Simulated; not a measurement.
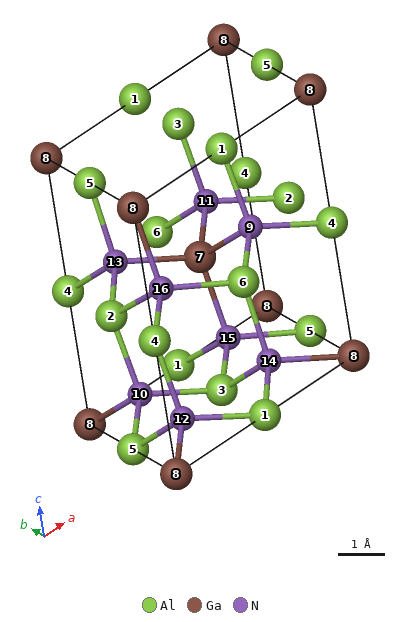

**Figure 1.** The structure as given in the input (ball-and-stick view of the cell of the calculation, seen slightly off an axis; atoms are numbered from 1 in the order of the input).

**Run report: Al3GaN4, molecular dynamics (part 1 of 4)**

The run: molecular dynamics of Al3GaN4 (16 atoms in the cell). Method and program: DFT PBE, scalar-relativistic, plane waves, PAW, no spin polarisation.

The structure derives from a Materials Project entry. Some settings of this run were made unusual or wrong on purpose. Figures and captions count atoms from 1; the log counts them from 0 in places.

The program's output
```
Warning: md: disabling space-group detection — thermal motion breaks the input geometry's symmetry, so no spatial operation reduces the k-mesh or symmetrises the density; time reversal is kept, so that k and −k are solved as one point where they differ and the mesh holds both, and exact exchange and, on two spinor components, a DFT+U term hold to it where the run has them: on two components no moment then forms, and a state that bears one, which a typed moment (crystal.atoms[].spin; refused beside efield: under a hybrid functional) reaches, can lie lower, under hf by electronvolts; crystal.symmetry.detect: false (a key that needs symmetry detection or time reversal refuses this as the deck is read) with time_reversal: false beside it drops time reversal too
Warning: output.stress: scf.convergence.dr2_threshold = 1e-7 eV (the SCF's general default) is looser than the 1.6e-9 eV advised for a printed stress (1e-10 eV for each atom of the cell: 16). What an SCF threshold leaves in a stress goes as its square root, and in the free energy as the threshold itself, and one threshold admits the most on a small cell: of the crystals measured, under no hybrid functional and no lock of the moments, on runs that ended without the residual-converged pass, on stresses that held no estimate of that error, the worst erred by over 100 MPa in a component at 1e-7 eV an atom and by under 5 at 1e-10. Set scf.convergence.dr2_threshold to 1.6e-9 eV or tighter. The threshold is an SCF's pass mark: one that does not reach it within its budget of iterations ends unconverged, or closes short of it on a stop that the run arms, and scf.convergence.dr2_threshold's page says what that costs each kind of run
Engine: dft, x86_64-unknown-linux-gnu
Pseudopotentials: kind: paw
Pseudopotential: Al, paw, valence charge 3, recommended cutoff 420 eV (normal), Al.paw
Pseudopotential: Ga, paw, valence charge 13, recommended cutoff 420 eV (normal), Ga.paw
Pseudopotential: N, paw, valence charge 5, recommended cutoff 420 eV (normal), N.paw
Functional definition: PBE
  parameter kappa = 0.804
  parameter beta = 0.06672455060314922
  exchange = pbe_x(kappa = kappa, mu = beta*pi^2/3)
  correlation = pbe_c(beta = beta)
Crystal: 16 atoms, lattice volume = 170.535 Å³
Basis set: ecut = 420 eV, 3383 PW (Γ), exchange–correlation on 90×90×90 points (8 copies of the dense FFT grid, shifted against one another)
Bands: 58, of which v1, the nominal top of the filled ones, is band 42 counted from 1 (41 counted from 0)
Symmetry: 1 space group operations
k-points: 4 of 8 (time reversal used)
Non-local potential: Al, projectors of the file, l = 0: 2, l = 1: 2, l = 2: 1
Non-local potential: Ga, projectors of the file, l = 0: 2, l = 1: 2, l = 2: 3, l = 3: 1
Non-local potential: N, projectors of the file, l = 0: 2, l = 1: 2, l = 2: 1
PAW form: soft (Blöchl's): semilocal exchange-correlation on the pseudo side does not see the compensation charge
PAW one-centre angular grid: Al, 110 points (default); XC on 64 Gauss nodes
PAW one-centre angular grid: Ga, 590 points (default); XC on 64 Gauss nodes
PAW one-centre angular grid: N, 110 points (default); XC on 64 Gauss nodes
Initial density: superposition of atomic densities (neutral atoms: chi_scale 0, normalization atom), corrected by the library's trained network
Initial wavefunctions: pseudopotential atomic-orbital guess
Functional: x = pbe(κ = 0.804, μ = 0.2195149727645171), c = pbe(β = 0.06672455060314922)
SCF iter   1: F=—  HF=-13880.994554 eV  |F-HF|=—  |Δ(HF+E_count)|=         —  Δρ=1.75e-3  dr2=2.71e-3  ethr=1.77e-3  ⟨swp⟩=7.0  Hψ=998  notcnv=0  defer=12
preconditioner: auto → Resta (q_TF=auto, 2.425 Å⁻¹)  ε∞=4.1  [insulator: Δε(μ)=4.242 eV  Ē_g=14.776 eV  σ=0.020 eV  W_gap=1.00  n_scr=50 (ndim 8)  ℏωp=26.1 eV  f_vac=0.000  D(μ)=0.00/eV (n_scr^D=0)  ε∞_Penn≈4.1]
SCF iter   2: F=—  HF=-13880.995132 eV  |F-HF|=—  |Δ(HF+E_count)|=   5.78e-4  Δρ=9.21e-4  dr2=6.90e-4  ethr=3.22e-6  ⟨swp⟩=2.0  Hψ=440  notcnv=0  defer=28
SCF iter   3: F=—  HF=-13880.995417 eV  |F-HF|=—  |Δ(HF+E_count)|=   2.85e-4  Δρ=2.66e-4  dr2=1.07e-4  ethr=8.22e-7  ⟨swp⟩=3.0  Hψ=432  notcnv=0  defer=28
SCF iter   4: F=—  HF=-13880.995411 eV  |F-HF|=—  |Δ(HF+E_count)|=   6.47e-6  Δρ=7.50e-5  dr2=6.57e-6  ethr=1.27e-7  ⟨swp⟩=2.0  Hψ=354  notcnv=0  defer=28
SCF iter   5: F=—  HF=-13880.995496 eV  |F-HF|=—  |Δ(HF+E_count)|=   8.48e-5  Δρ=3.21e-5  dr2=1.26e-6  ethr=7.82e-9  ⟨swp⟩=2.0  Hψ=364  notcnv=0  defer=28
SCF iter   6: F=—  HF=-13880.995496 eV  |F-HF|=—  |Δ(HF+E_count)|=   7.16e-8  Δρ=8.69e-6  dr2=1.06e-7  ethr=1.51e-9  ⟨swp⟩=2.0  Hψ=360  notcnv=0  defer=28
SCF iter   7: F=-13880.995496 eV  HF=-13880.995496 eV  |F-HF|=6.62e-10  |Δ(HF+E_count)|=   2.08e-8  Δρ=3.98e-6  dr2=1.51e-8  ethr=1.19e-10  ⟨swp⟩=4.0  Hψ=666  notcnv=0
SCF 1 converged in 7 iterations: F = -13880.995496 eV  dr2 = 1.51e-8
  greatest PAW one-centre occupation: 0.995 electrons in one spin orbital (limit 2), on the Ga atom at site 6 (counted from 0), in its partial waves of l = 2
md step     0: t =     0.00 fs  T =   200.0 K  F+E_penalty+E_count = -13880.99549584 eV  E_kin = 0.387780 eV  conserved = -13880.60771584 eV  P_inst = 5.2550 GPa  (7 SCF iters)
Initial density: handed on by an earlier stage of this run
Initial wavefunctions: those handed on with the density
iter 1 solved again at ethr=1.62e-4 eV; its pass at ethr=3.10e-3 eV (dr2=1.36e-1 eV) is discarded
SCF iter   1: F=—  HF=-13880.760187 eV  |F-HF|=—  |Δ(HF+E_count)|=         —  Δρ=8.69e-3  dr2=1.37e-1  ethr=1.62e-4  ⟨swp⟩=5.0  Hψ=1248  notcnv=0  defer=1
preconditioner: auto → Resta (q_TF=auto, 2.425 Å⁻¹)  ε∞=4.1  [insulator: Δε(μ)=4.186 eV  Ē_g=14.747 eV  σ=0.020 eV  W_gap=1.00  n_scr=50 (ndim 8)  ℏωp=26.1 eV  f_vac=0.000  D(μ)=0.00/eV (n_scr^D=0)  ε∞_Penn≈4.1]
SCF iter   2: F=—  HF=-13880.720080 eV  |F-HF|=—  |Δ(HF+E_count)|=   4.01e-2  Δρ=4.27e-3  dr2=3.40e-2  ethr=1.62e-4  ⟨swp⟩=2.8  Hψ=365  notcnv=0  defer=12
SCF iter   3: F=—  HF=-13880.708781 eV  |F-HF|=—  |Δ(HF+E_count)|=   1.13e-2  Δρ=1.20e-3  dr2=2.15e-3  ethr=4.05e-5  ⟨swp⟩=3.2  Hψ=394  notcnv=0  defer=12
SCF iter   4: F=—  HF=-13880.708337 eV  |F-HF|=—  |Δ(HF+E_count)|=   4.44e-4  Δρ=3.71e-4  dr2=2.01e-4  ethr=2.56e-6  ⟨swp⟩=2.0  Hψ=371  notcnv=0  defer=12
SCF iter   5: F=—  HF=-13880.708324 eV  |F-HF|=—  |Δ(HF+E_count)|=   1.22e-5  Δρ=9.67e-5  dr2=1.45e-5  ethr=2.39e-7  ⟨swp⟩=2.8  Hψ=434  notcnv=0  defer=12
SCF iter   6: F=—  HF=-13880.708290 eV  |F-HF|=—  |Δ(HF+E_count)|=   3.41e-5  Δρ=3.41e-5  dr2=1.71e-6  ethr=1.73e-8  ⟨swp⟩=2.0  Hψ=387  notcnv=0  defer=12
SCF iter   7: F=—  HF=-13880.708291 eV  |F-HF|=—  |Δ(HF+E_count)|=   3.27e-7  Δρ=1.15e-5  dr2=2.27e-7  ethr=2.04e-9  ⟨swp⟩=2.0  Hψ=380  notcnv=0  defer=12
SCF iter   8: F=-13880.708291 eV  HF=-13880.708291 eV  |F-HF|=1.82e-8  |Δ(HF+E_count)|=   2.11e-8  Δρ=4.36e-6  dr2=3.46e-8  ethr=1.19e-10  ⟨swp⟩=4.0  Hψ=680  notcnv=0
SCF 2 converged in 8 iterations: F = -13880.708291 eV  dr2 = 3.46e-8
  greatest PAW one-centre occupation: 0.995 electrons in one spin orbital (limit 2), on the Ga atom at site 7 (counted from 0), in its partial waves of l = 2
md step     1: t =     8.00 fs  T =    85.8 K  F+E_penalty+E_count = -13880.70829071 eV  E_kin = 0.166286 eV  conserved = -13880.54215706 eV  P_inst = 5.6671 GPa  (8 SCF iters)
[... from here on the SCF iterations and repeated set-up lines of each step are left out, up to the last step ...]
SCF 3 converged in 7 iterations: F = -13880.667350 eV  dr2 = 4.82e-8
md step     2: t =    16.00 fs  T =    61.5 K  F+E_penalty+E_count = -13880.66734977 eV  E_kin = 0.119281 eV  conserved = -13880.54924827 eV  P_inst = 5.6126 GPa  (7 SCF iters)
SCF 4 converged in 8 iterations: F = -13880.857921 eV  dr2 = 1.14e-8
md step     3: t =    24.00 fs  T =   140.6 K  F+E_penalty+E_count = -13880.85792119 eV  E_kin = 0.272538 eV  conserved = -13880.58976327 eV  P_inst = 5.2312 GPa  (8 SCF iters)
SCF 5 converged in 8 iterations: F = -13880.687954 eV  dr2 = 2.05e-8
md step     4: t =    32.00 fs  T =    73.6 K  F+E_penalty+E_count = -13880.68795373 eV  E_kin = 0.142684 eV  conserved = -13880.55390953 eV  P_inst = 5.5262 GPa  (8 SCF iters)
SCF 6 converged in 8 iterations: F = -13880.634298 eV  dr2 = 2.97e-8
md step     5: t =    40.00 fs  T =    55.6 K  F+E_penalty+E_count = -13880.63429759 eV  E_kin = 0.107864 eV  conserved = -13880.53868104 eV  P_inst = 5.6036 GPa  (8 SCF iters)
SCF 7 converged in 7 iterations: F = -13880.849127 eV  dr2 = 6.32e-8
md step     6: t =    48.00 fs  T =   142.2 K  F+E_penalty+E_count = -13880.84912746 eV  E_kin = 0.275728 eV  conserved = -13880.59304595 eV  P_inst = 5.2193 GPa  (7 SCF iters)
SCF 8 converged in 7 iterations: F = -13880.690700 eV  dr2 = 6.90e-8
md step     7: t =    56.00 fs  T =    91.7 K  F+E_penalty+E_count = -13880.69070034 eV  E_kin = 0.177792 eV  conserved = -13880.54226069 eV  P_inst = 5.5675 GPa  (7 SCF iters)
SCF 9 converged in 7 iterations: F = -13880.724495 eV  dr2 = 8.05e-8
md step     8: t =    64.00 fs  T =   106.1 K  F+E_penalty+E_count = -13880.72449550 eV  E_kin = 0.205660 eV  conserved = -13880.55757890 eV  P_inst = 5.6060 GPa  (7 SCF iters)
SCF 10 converged in 8 iterations: F = -13880.842021 eV  dr2 = 4.08e-8
md step     9: t =    72.00 fs  T =   163.5 K  F+E_penalty+E_count = -13880.84202097 eV  E_kin = 0.317001 eV  conserved = -13880.57760549 eV  P_inst = 5.4100 GPa  (8 SCF iters)
SCF 11 converged in 8 iterations: F = -13880.666009 eV  dr2 = 2.05e-8
md step    10: t =    80.00 fs  T =    95.2 K  F+E_penalty+E_count = -13880.66600877 eV  E_kin = 0.184625 eV  conserved = -13880.54736617 eV  P_inst = 5.6715 GPa  (8 SCF iters)
SCF 12 converged in 7 iterations: F = -13880.620443 eV  dr2 = 4.59e-8
md step    11: t =    88.00 fs  T =    84.6 K  F+E_penalty+E_count = -13880.62044305 eV  E_kin = 0.164051 eV  conserved = -13880.53192333 eV  P_inst = 5.7068 GPa  (7 SCF iters)
SCF 13 converged in 8 iterations: F = -13880.845414 eV  dr2 = 8.88e-8
md step    12: t =    96.00 fs  T =   181.5 K  F+E_penalty+E_count = -13880.84541382 eV  E_kin = 0.351903 eV  conserved = -13880.58300113 eV  P_inst = 5.3126 GPa  (8 SCF iters)
SCF 14 converged in 8 iterations: F = -13880.691703 eV  dr2 = 4.69e-8
md step    13: t =   104.00 fs  T =   125.9 K  F+E_penalty+E_count = -13880.69170300 eV  E_kin = 0.244087 eV  conserved = -13880.55185722 eV  P_inst = 5.6195 GPa  (8 SCF iters)
SCF 15 converged in 7 iterations: F = -13880.561186 eV  dr2 = 8.08e-8
md step    14: t =   112.00 fs  T =    74.5 K  F+E_penalty+E_count = -13880.56118608 eV  E_kin = 0.144382 eV  conserved = -13880.52992469 eV  P_inst = 5.7582 GPa  (7 SCF iters)
SCF 16 converged in 8 iterations: F = -13880.727843 eV  dr2 = 7.38e-8
md step    15: t =   120.00 fs  T =   147.5 K  F+E_penalty+E_count = -13880.72784311 eV  E_kin = 0.285957 eV  conserved = -13880.56433003 eV  P_inst = 5.3397 GPa  (8 SCF iters)
SCF 17 converged in 8 iterations: F = -13880.681651 eV  dr2 = 7.87e-8
md step    16: t =   128.00 fs  T =   135.2 K  F+E_penalty+E_count = -13880.68165093 eV  E_kin = 0.262214 eV  conserved = -13880.55266641 eV  P_inst = 5.5224 GPa  (8 SCF iters)
SCF 18 converged in 8 iterations: F = -13880.594532 eV  dr2 = 2.61e-8
md step    17: t =   136.00 fs  T =   109.6 K  F+E_penalty+E_count = -13880.59453164 eV  E_kin = 0.212472 eV  conserved = -13880.52384031 eV  P_inst = 5.7856 GPa  (8 SCF iters)
SCF 19 converged in 9 iterations: F = -13880.763578 eV  dr2 = 2.68e-9
md step    18: t =   144.00 fs  T =   180.3 K  F+E_penalty+E_count = -13880.76357804 eV  E_kin = 0.349557 eV  conserved = -13880.56535642 eV  P_inst = 5.4726 GPa  (9 SCF iters)
SCF 20 converged in 8 iterations: F = -13880.698001 eV  dr2 = 4.14e-8
md step    19: t =   152.00 fs  T =   161.7 K  F+E_penalty+E_count = -13880.69800058 eV  E_kin = 0.313519 eV  conserved = -13880.54596555 eV  P_inst = 5.6291 GPa  (8 SCF iters)
SCF 21 converged in 8 iterations: F = -13880.603203 eV  dr2 = 1.77e-8
md step    20: t =   160.00 fs  T =   125.3 K  F+E_penalty+E_count = -13880.60320342 eV  E_kin = 0.242849 eV  conserved = -13880.52981133 eV  P_inst = 5.7437 GPa  (8 SCF iters)
SCF 22 converged in 8 iterations: F = -13880.682674 eV  dr2 = 8.12e-8
md step    21: t =   168.00 fs  T =   158.7 K  F+E_penalty+E_count = -13880.68267402 eV  E_kin = 0.307627 eV  conserved = -13880.55249075 eV  P_inst = 5.4386 GPa  (8 SCF iters)
SCF 23 converged in 8 iterations: F = -13880.607785 eV  dr2 = 6.93e-8
md step    22: t =   176.00 fs  T =   126.1 K  F+E_penalty+E_count = -13880.60778524 eV  E_kin = 0.244592 eV  conserved = -13880.54862945 eV  P_inst = 5.5740 GPa  (8 SCF iters)
SCF 24 converged in 8 iterations: F = -13880.508151 eV  dr2 = 1.86e-8
md step    23: t =   184.00 fs  T =    97.8 K  F+E_penalty+E_count = -13880.50815133 eV  E_kin = 0.189547 eV  conserved = -13880.51070436 eV  P_inst = 5.8728 GPa  (8 SCF iters)
SCF 25 converged in 8 iterations: F = -13880.719165 eV  dr2 = 3.02e-8
md step    24: t =   192.00 fs  T =   184.0 K  F+E_penalty+E_count = -13880.71916520 eV  E_kin = 0.356750 eV  conserved = -13880.56371881 eV  P_inst = 5.5292 GPa  (8 SCF iters)
SCF 26 converged in 8 iterations: F = -13880.644987 eV  dr2 = 1.90e-8
md step    25: t =   200.00 fs  T =   168.7 K  F+E_penalty+E_count = -13880.64498696 eV  E_kin = 0.327185 eV  conserved = -13880.53041242 eV  P_inst = 5.7495 GPa  (8 SCF iters)
SCF 27 converged in 8 iterations: F = -13880.598533 eV  dr2 = 4.47e-8
md step    26: t =   208.00 fs  T =   151.1 K  F+E_penalty+E_count = -13880.59853282 eV  E_kin = 0.293050 eV  conserved = -13880.52828372 eV  P_inst = 5.9376 GPa  (8 SCF iters)
SCF 28 converged in 8 iterations: F = -13880.664952 eV  dr2 = 8.28e-8
md step    27: t =   216.00 fs  T =   185.7 K  F+E_penalty+E_count = -13880.66495224 eV  E_kin = 0.360138 eV  conserved = -13880.53856172 eV  P_inst = 5.7720 GPa  (8 SCF iters)
SCF 29 converged in 8 iterations: F = -13880.637498 eV  dr2 = 8.79e-8
md step    28: t =   224.00 fs  T =   173.1 K  F+E_penalty+E_count = -13880.63749763 eV  E_kin = 0.335629 eV  conserved = -13880.54709215 eV  P_inst = 5.6684 GPa  (8 SCF iters)
SCF 30 converged in 8 iterations: F = -13880.491845 eV  dr2 = 2.60e-8
md step    29: t =   232.00 fs  T =   127.9 K  F+E_penalty+E_count = -13880.49184482 eV  E_kin = 0.247964 eV  conserved = -13880.49879629 eV  P_inst = 5.8743 GPa  (8 SCF iters)
iter 1 solved again at ethr=1.62e-4 eV; its pass at ethr=3.10e-3 eV (dr2=1.36e-1 eV) is discarded
SCF iter   1: F=—  HF=-13880.732454 eV  |F-HF|=—  |Δ(HF+E_count)|=         —  Δρ=8.39e-3  dr2=1.37e-1  ethr=1.62e-4  ⟨swp⟩=6.2  Hψ=1260  notcnv=0  defer=1
preconditioner: auto → Resta (q_TF=auto, 2.425 Å⁻¹)  ε∞=4.1  [insulator: Δε(μ)=4.089 eV  Ē_g=14.731 eV  σ=0.020 eV  W_gap=1.00  n_scr=50 (ndim 8)  ℏωp=26.1 eV  f_vac=0.000  D(μ)=0.00/eV (n_scr^D=0)  ε∞_Penn≈4.1]
SCF iter   2: F=—  HF=-13880.694248 eV  |F-HF|=—  |Δ(HF+E_count)|=   3.82e-2  Δρ=4.26e-3  dr2=3.55e-2  ethr=1.62e-4  ⟨swp⟩=2.8  Hψ=365  notcnv=0  defer=12
SCF iter   3: F=—  HF=-13880.683057 eV  |F-HF|=—  |Δ(HF+E_count)|=   1.12e-2  Δρ=1.55e-3  dr2=3.70e-3  ethr=4.22e-5  ⟨swp⟩=2.8  Hψ=382  notcnv=0  defer=12
SCF iter   4: F=—  HF=-13880.682244 eV  |F-HF|=—  |Δ(HF+E_count)|=   8.13e-4  Δρ=4.04e-4  dr2=2.14e-4  ethr=4.41e-6  ⟨swp⟩=2.2  Hψ=373  notcnv=0  defer=12
SCF iter   5: F=—  HF=-13880.682255 eV  |F-HF|=—  |Δ(HF+E_count)|=   1.11e-5  Δρ=9.43e-5  dr2=1.29e-5  ethr=2.55e-7  ⟨swp⟩=2.8  Hψ=433  notcnv=0  defer=12
SCF iter   6: F=—  HF=-13880.682367 eV  |F-HF|=—  |Δ(HF+E_count)|=   1.12e-4  Δρ=3.66e-5  dr2=1.83e-6  ethr=1.54e-8  ⟨swp⟩=2.0  Hψ=387  notcnv=0  defer=12
SCF iter   7: F=—  HF=-13880.682367 eV  |F-HF|=—  |Δ(HF+E_count)|=   3.55e-7  Δρ=1.20e-5  dr2=2.40e-7  ethr=2.18e-9  ⟨swp⟩=2.0  Hψ=372  notcnv=0  defer=12
SCF iter   8: F=-13880.682367 eV  HF=-13880.682367 eV  |F-HF|=2.05e-8  |Δ(HF+E_count)|=   1.34e-8  Δρ=4.42e-6  dr2=3.53e-8  ethr=1.19e-10  ⟨swp⟩=4.0  Hψ=679  notcnv=0
SCF 31 converged in 8 iterations: F = -13880.682367 eV  dr2 = 3.53e-8
md step    30: t =   240.00 fs  T =   202.0 K  F+E_penalty+E_count = -13880.68236711 eV  E_kin = 0.391599 eV  conserved = -13880.55693152 eV  P_inst = 5.6144 GPa  (8 SCF iters)
```

The PBE dynamics run behind this (16 atoms in its input) needed 40 s of wall time on 4 threads (processor not recorded). Launch command: `dft run input.yaml --threads 4 --pin off --max-ram 5120MiB --backend cpu --events-out ev --progress --plain --runs-dir out`. The program was a development build.
